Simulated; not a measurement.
**A point defect in Si7Ge: densities and their changes**

Supercell: a = 10.93 Å, b = 10.93 Å, c = 10.93 Å, α = 90.00°, β = 90.00°, γ = 90.00°.

These are results of DFT PBE, scalar-relativistic, plane waves, PAW, not measurements.

Core electrons are frozen (PAW), so the maps are meaningful between the atoms, not at the nuclei.

Part 1: The defect

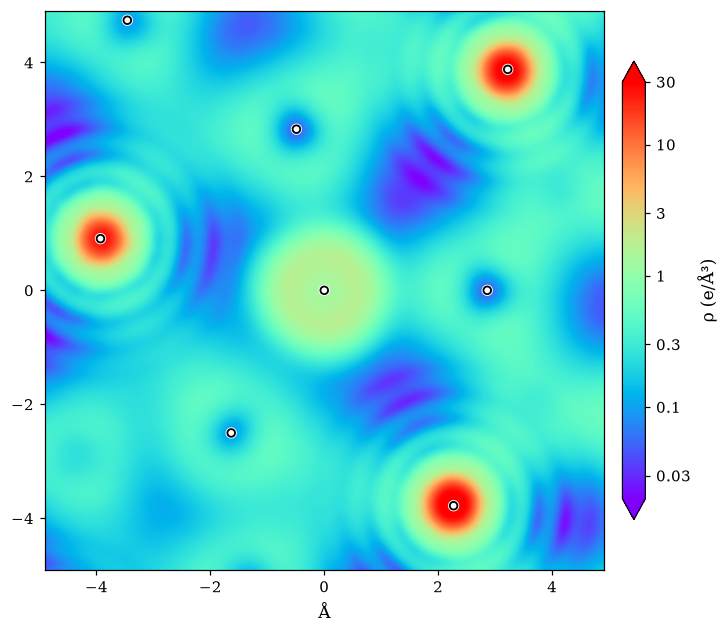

A point defect in Si7Ge, in a 64-site supercell (relaxed): valence pseudo-density, on a plane through the defect site (centre) and two of its neighbours; periodic copies of the defect may show near the edges. Circles mark nuclei.

Host space group P-43m; k mesh 1×1×1 (Γ alone, too coarse to place levels well against the band edges), Gaussian smearing of 0.05 eV; spin-polarised. The host cell comes from a database of computed structures, not from a measurement. The defect started at one place with small seeded moments; other sites and spin states weren't tried.

Which defect is it: La on a silicon site, a germanium vacancy or interstitial Li?

La on a silicon site: the site holds an atom whose density differs from that of its host twins. Counted by group (filled d shells left out), the cell holds 1 valence electron fewer than the perfect one.

Part 2: Spin

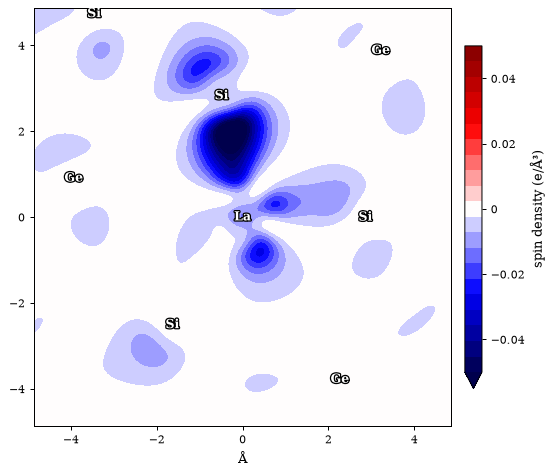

La on a silicon site in Si7Ge (64-site supercell, relaxed). Spin density (up less down): a map on a plane through the defect site (centre) and two of its neighbours; periodic copies of the defect may show near the edges.

How large is the moment, and where does it sit?

The supercell carries 0.9 μB, not a whole number, so levels are partly filled under the smearing.
The unpaired spin is partly localised: about 25 % of it stands above the even share that like atoms far from the site hold, and about 35 % lies on the six atoms within 3.1 Å of the site, out of 64.
Shares are sums over atomic cells sized by the Bader volumes.

Part 3: States near the Fermi level

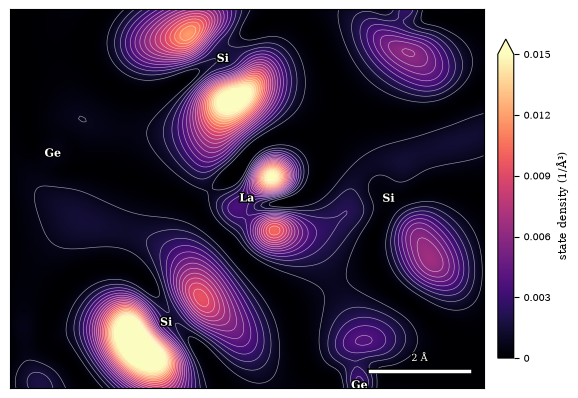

La on a silicon site in Si7Ge (64-site supercell, relaxed). Density of the Kohn–Sham states between −0.59 and −0.48 eV from the Fermi level, scaled to one electron: a map on a plane through the defect site (centre) and two of its neighbours; periodic copies of the defect may show near the edges.

Describe this state.

The summed density of these states is partly localised: about 15 % of it stands above the even share that like atoms far from the site hold, and about 20 % lies on the six atoms within 3.1 Å of the site, out of 64. Shares are sums over atomic cells sized by the Bader volumes. Projected on a minimal set of atomic orbitals, a measure other than the cells, its character is Si 3p (75 %) and Ge 4p (10 %). The window holds 2 spin-orbitals, filled. The perfect supercell's gap on this k mesh is 0.4 eV (semilocal functionals narrow gaps, and a coarse mesh can miss the band edges).

Part 4: Another window

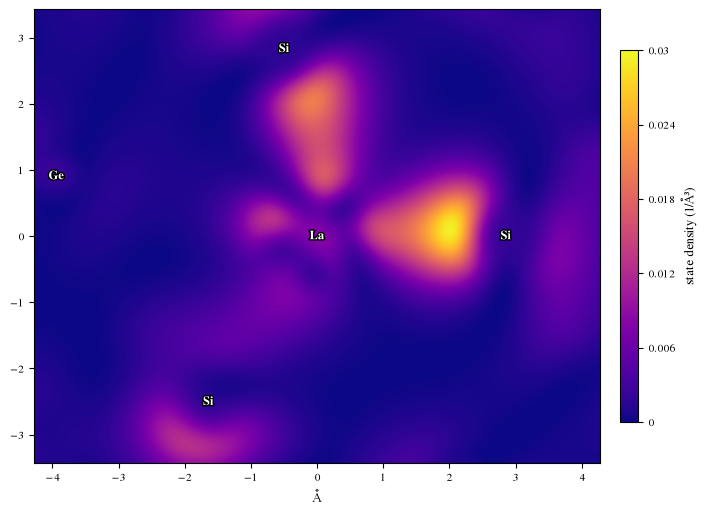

*La on a silicon site in Si7Ge (64-site supercell, relaxed). Density of the Kohn–Sham states between −0.97 and −0.73 eV from the Fermi level, scaled to one electron: a map on a plane through the defect site (centre) and two of its neighbours; periodic copies of the defect may show near the edges.*

Is this a localised defect state, and where does it sit?

The summed density of these states is partly localised: about 45 % of it stands above the even share that like atoms far from the site hold, and about 35 % lies on the six atoms within 3.1 Å of the site, out of 64. The largest shares are on the La atom at the site (10 %), two Si atoms 2.9 Å from the site (15 % together) and one Ge atom 3.0 Å from the site (under 10 %). Shares are sums over atomic cells sized by the Bader volumes. Projected on a minimal set of atomic orbitals, a measure other than the cells, its character is Si 3p (65 %), Ge 4p (15 %) and La 5d (10 %). The window holds 4 spin-orbitals, filled. The perfect supercell's gap on this k mesh is 0.4 eV (semilocal functionals narrow gaps, and a coarse mesh can miss the band edges).

Part 5: Changing the charge

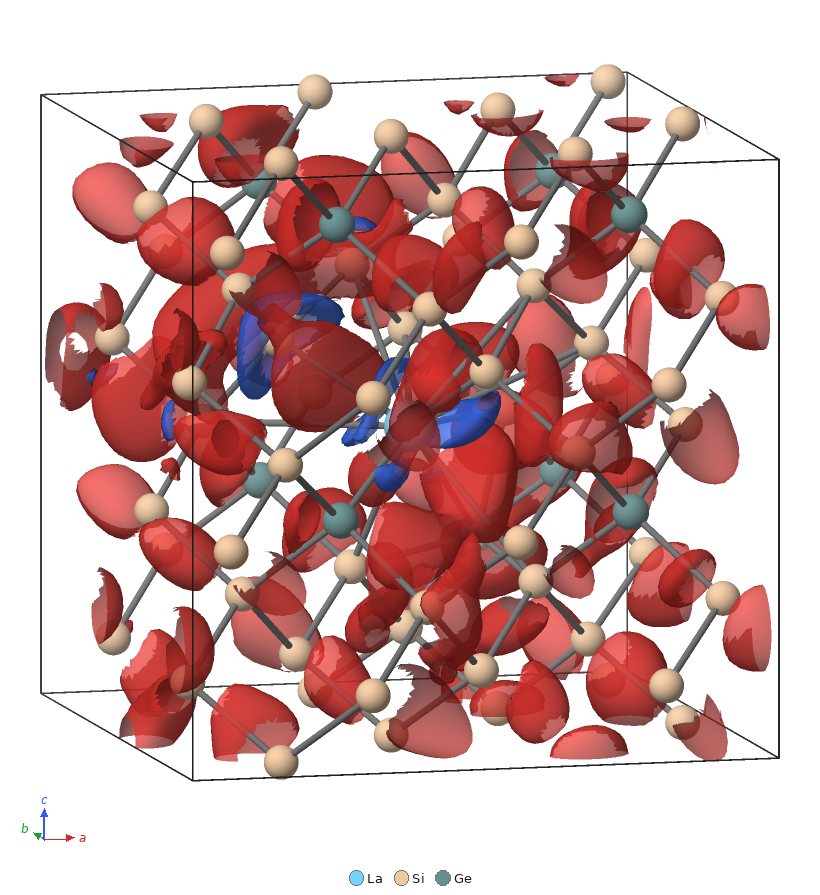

La on a silicon site in Si7Ge (64-site supercell, charge −1 at the neutral defect's positions). Change of density from the neutral defect, for each electron added, positive where density is gained: red surfaces at +0.002 and blue ones at −0.002 1/Å³, in the supercell (defect at the centre) seen slightly off an axis (the regions close to the nuclei are left out). Cores are masked to 1.0 Å (La), 0.8 Å (Si) and 0.8 Å (Ge).

Host space group P-43m; k mesh 1×1×1 (Γ alone, too coarse to place levels well against the band edges), Gaussian smearing of 0.05 eV; spin-polarised; the charge is compensated by a uniform background, with no correction for the cell's size. The La atom has relaxed 1.0 Å away from where it was put; distances are from its end position. The host cell comes from a database of computed structures, not from a measurement. The defect started at one place with small seeded moments; other sites and spin states weren't tried.

Where does the charge come from or go?

The map is the change of the whole density, so it holds the host's screening as well as the carrier: under 10 % of it stands above the even share that like atoms far from the site hold, and about 15 % lies on the six atoms within 3.1 Å of the site, out of 64. Shares are sums over atomic cells sized by the Bader volumes. The moment goes from 0.9 to 0.0 μB; a value that isn't whole means levels partly filled, by the smearing or over the k-points. The moment changes by about one μB, so the electron added is of one spin; this alone doesn't say whether it belongs to the defect or to a host band.

Run times: 5 min (neutral defect), 7.5 s (perfect supercell), 34 s (state densities) and 6.3 min (charged defect), on 8 threads of Arm Neoverse N1, with other jobs on the host.
